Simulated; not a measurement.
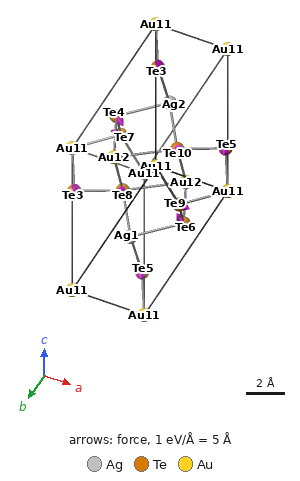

Starting geometry of solid AgTe$_{4}$Au (built on the measured structure type) with the computed forces as purple arrows. A ball-and-stick model of the reduced cell, seen from a free direction. Lengths and directions refer to the drawn axes.

Method: DFT, PBEsol, plane waves, PAW. Set-up: plane-wave cutoff 420 eV; k-point mesh 4 × 6 × 4; occupations fermi dirac; smearing width 0.02 eV; no spin polarisation; cell and atoms relaxed; force threshold 0.005 eV/Å.

Is this structure relaxed? If not, where do the atoms go?

Answer. It isn't relaxed: the largest force vector, on Te atoms, is 0.16 eV/Å. Measured relative to the changing cell, the final displacements run against the starting forces (cosine between the two patterns −0.64). After 6 accepted moves (7 points after the start) the energy has fallen by 25.4 meV per atom. Largest force component: 0.15 eV/Å at the start, 0.0046 eV/Å at the end. The pressure goes from −3.20 to 0.00 GPa. The SCF was repeated once at an unchanged geometry on a basis and grid sized afresh for the cell, which shifted the energy by 0.5 meV per atom at most. The largest moves relative to the cell, 0.12 Å, are those of Te7, Te8, Te9 and Te10. Te10 goes roughly along [−3 0 −1]. By element the largest moves are Te 0.12 Å, Ag 0.03 Å. Au stays in place. The drawn cell changes as follows: a 4.585 → 4.364 Å (−4.8 %), b 9.064 → 8.845 Å (−2.4 %), c 9.145 → 8.931 Å (−2.4 %), α 111.3° → 110.6°; the volume changes by −8.9 %. Near-neighbour distances that change, for instance: Te10–Au12 3.436 → 3.208 Å, Ag1–Te5 3.309 → 3.104 Å, Ag1–Te5 (another image) 2.965 → 2.891 Å, Ag1–Te7 2.790 → 2.732 Å. Bond angles that change, for instance: Te9–Ag2–Te10 157.2° → 164.1°, Te3–Ag2–Te9 72.8° → 76.4°, Te3–Ag2–Te10 107.3° → 103.8°. The space group stays P2/c (No. 13).

Time and hardware: the PBEsol relaxation behind this (12 atoms in its input) took 2.5 min of wall time on 4 threads of AMD EPYC 7R43 (Zen 3), with a peak memory of 1.9 GiB. Launch command: `dft run input.yaml --threads 4 --pin off --max-ram 7372MiB --backend cpu --events-out ev --progress --plain --runs-dir out`. The host was shared, so the time is rough. The program was a development build.
